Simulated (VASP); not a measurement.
# Energy of TaN along an even scaling of the cell

System: TaN (2 atoms in the cell).
Method: Kohn-Sham DFT of a periodic cell, PBEsol, VASP PAW PBE potentials, recommended, no spin polarisation (VASP 6.6.1).

The 7 runs differ only in the geometry, by an even scaling of the cell at fixed fractional positions. The structure derives from a Materials Project entry.

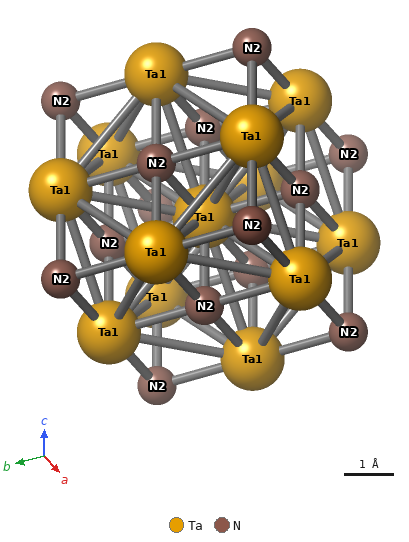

Figure 1. The structure of run 4 (ball-and-stick view of the cell 4 times as large as that of the calculation, set on its symmetry axes, seen at an oblique angle; atoms are numbered from 1 in the order of the input).

### INCAR of run 4
```
ALGO = Normal
EDIFF = 1E-7
ENCUT = 520
GGA = PS
ISIF = 2
ISMEAR = -1
LASPH = T
LCHARG = T
LELF = T
LREAL = F
LVHAR = T
LWAVE = F
NBANDS = 15
NELM = 100
PREC = Accurate
SIGMA = 0.05
```

### KPOINTS of run 4
```
k-points
0
Gamma
  10 10 10
```

### POSCAR of run 4
```
TaN
1.0
    0.0000000000      2.2113230000      2.2113230000
    2.2113230000      0.0000000000      2.2113230000
    2.2113230000      2.2113230000      0.0000000000
Ta N
1 1
Direct
    0.5000000000      0.5000000000      0.5000000000
    0.0000000000      0.0000000000      0.0000000000
```

Command:
```bash
cat potpaw_PBE.64/Ta_pv/POTCAR potpaw_PBE.64/N/POTCAR > POTCAR
mpirun -np 1 vasp_std > vasp.out
```

Run 3 has the same physical settings and fractional positions; its lattice vectors (Å) are:
```
   0.000000    2.196481    2.196481
   2.196481    0.000000    2.196481
   2.196481    2.196481    0.000000
```

### Results, with one run withheld

| run | volume per atom (Å³) | free energy per atom, from the lowest run given (meV) | pressure (GPa) |
| --- | --- | --- | --- |
| 1 | 10.164 | 11.29 | 12.44 |
| 2 | 10.381 | 0.00 | 4.14 |
| 3 | 10.597 | ? | ? |
| 4 | 10.813 | 8.12 | −9.90 |
| 5 | 11.030 | 25.38 | −15.83 |
| 6 | 11.246 | 50.21 | −21.12 |
| 7 | 11.462 | 81.79 | −25.84 |

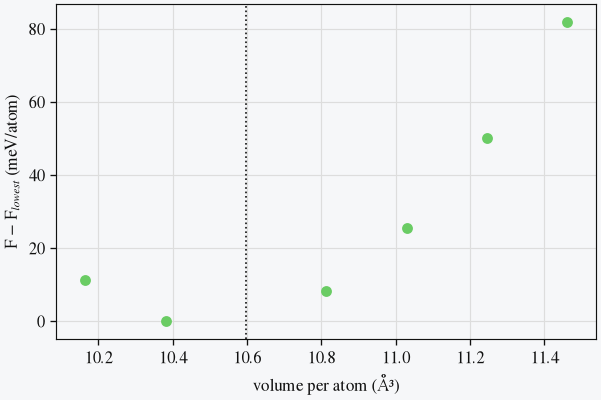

Figure 2. Free energy per atom of the runs given; the dotted line marks run 3.

Fit the runs given and predict run 3.

A cubic polynomial in V^(−2/3) (the Birch–Murnaghan form), fitted to the 6 runs given, misses them by at most 0.02 meV per atom. With x = V^(−2/3) − 0.20425 Å⁻², it reads F = 9.3639 − 5127.3 x + 5.9786e+05 x² + 5.2395e+05 x³ (meV per atom). At run 3 it gives −0.66 meV per atom, and the run itself gives −0.67. The slope of the fit gives a pressure −dF/dV of −3.13 GPa there, and the run prints −3.27 GPa. The two needn't agree exactly: the fit is approximate, and the printed stress carries an error of its own. The fit has its minimum at 10.503 Å³ per atom, where V d²F/dV² gives 356 GPa: the bulk modulus at this level, since symmetry fixes the shape and the positions.

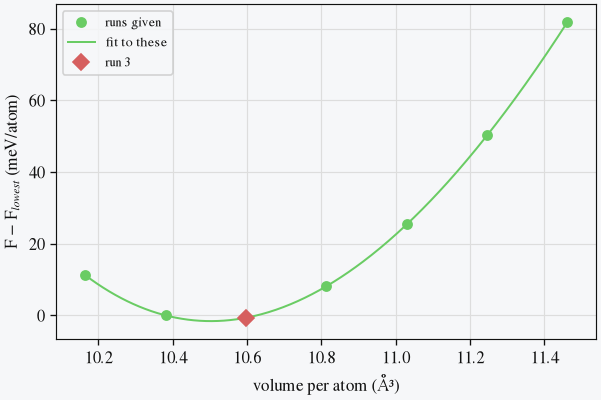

Figure 3. The fit and the withheld run.

### OSZICAR and lines of OUTCAR (run 3)
```
N       E                     dE             d eps       ncg     rms          rms(c)
DAV:   1     0.869578729090E+02    0.86958E+02   -0.87229E+03  1410   0.112E+03
DAV:   2    -0.232905505340E+02   -0.11025E+03   -0.10374E+03  1732   0.299E+02
DAV:   3    -0.260027648153E+02   -0.27122E+01   -0.27013E+01  1599   0.440E+01
DAV:   4    -0.260128503212E+02   -0.10086E-01   -0.10084E-01  1823   0.290E+00
DAV:   5    -0.260129131063E+02   -0.62785E-04   -0.62784E-04  1599   0.204E-01    0.245E+01
DAV:   6    -0.233357779215E+02    0.26771E+01   -0.48928E+00  1680   0.250E+01    0.103E+01
DAV:   7    -0.232650758799E+02    0.70702E-01   -0.48112E-01  1669   0.561E+00    0.698E+00
DAV:   8    -0.232311524105E+02    0.33923E-01   -0.15026E-01  1613   0.322E+00    0.150E+00
DAV:   9    -0.232256794346E+02    0.54730E-02   -0.16760E-02  1613   0.103E+00    0.330E-01
DAV:  10    -0.232255423217E+02    0.13711E-03   -0.11662E-03  1648   0.355E-01    0.611E-02
DAV:  11    -0.232255060256E+02    0.36296E-04   -0.72195E-05  1627   0.999E-02    0.150E-02
DAV:  12    -0.232255060248E+02    0.83833E-09   -0.51588E-06  1585   0.206E-02    0.647E-03
DAV:  13    -0.232255058464E+02    0.17835E-06   -0.20957E-07  1599   0.441E-03    0.173E-03
DAV:  14    -0.232255058633E+02   -0.16848E-07   -0.10173E-08   831   0.977E-04
   1 F= -.23225506E+02 E0= -.23222503E+02  d E =-.600619E-02
[... from OUTCAR:]
  free energy    TOTEN  =       -23.22550586 eV
  energy without entropy =      -23.21949968  energy(sigma->0) =      -23.22250277
 E-fermi :   9.4384     XC(G=0): -13.6078     alpha+bet :-15.4015
  free  energy   TOTEN  =       -23.2255058633 eV
  energy  without entropy=      -23.2194996761  energy(sigma->0) =      -23.22250277
```

Notes: Spin–orbit coupling is left out, which matters for Ta.

Wall-clock times with 2 atoms in the input: PBEsol equation of state (6 runs), 13 to 26 s each; PBEsol single point, 18 s. They ran on one MPI rank of Intel Xeon Platinum 8259CL (Skylake/Cascade Lake). This isn't a like-for-like benchmark. The hosts were shared, so the times are rough.
